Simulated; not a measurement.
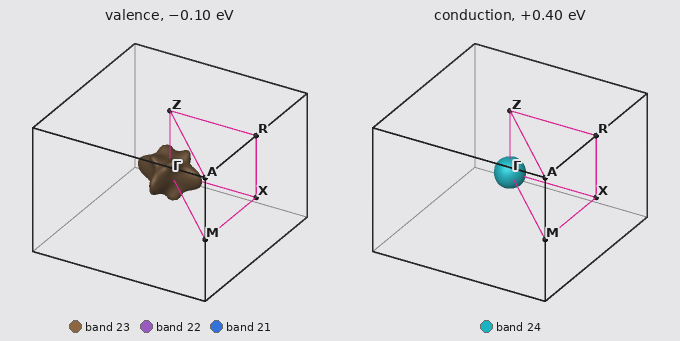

Zn2SeS (P-4m2): constant-energy surfaces at both band edges (energies from each edge).

The calculation used DFT PBEsol, scalar-relativistic, plane waves, PAW; levels and slopes on a dense k mesh at the converged density. No spin polarisation. The levels come from a k mesh of 26×26×18 points. Unrelaxed database geometry. The cell comes from a database of computed structures, not from a measurement.

Masses come from a second pass at points close to the extrema; at the energies drawn a band may no longer be parabolic.

> What kind of gap has this crystal, and what size does the calculation give?

The gap is direct, 1.49 eV at this level of theory (semilocal functionals give gaps that are too small, and can reorder valleys that lie close).

> Give the valleys and their effective masses.

Valence band (extrema up to 0.10 eV from the edge): one maximum at Γ, two bands meeting there, with masses of 0.11 and 3.70 mₑ along x, 0.11 and 3.70 mₑ along y and 0.66 mₑ along z. Band 23 forms the valence edge; band 22 meets it there and band 21 begins 0.06 eV lower (at Γ).
Conduction band (extrema up to 0.40 eV from the edge): one minimum at Γ, mass 0.12 mₑ in all directions. Band 24 forms the conduction edge.

Where one band's surface lies inside another's, the outer one hides all or part of it.

Spin-orbit coupling, left out here, can change the gap, its kind, the place of the band edges and the masses, since the compound holds Se.

Time for the whole run: 4.3 min on 1 thread of Arm Neoverse V1 (shared host), peak memory 1.3 GiB.
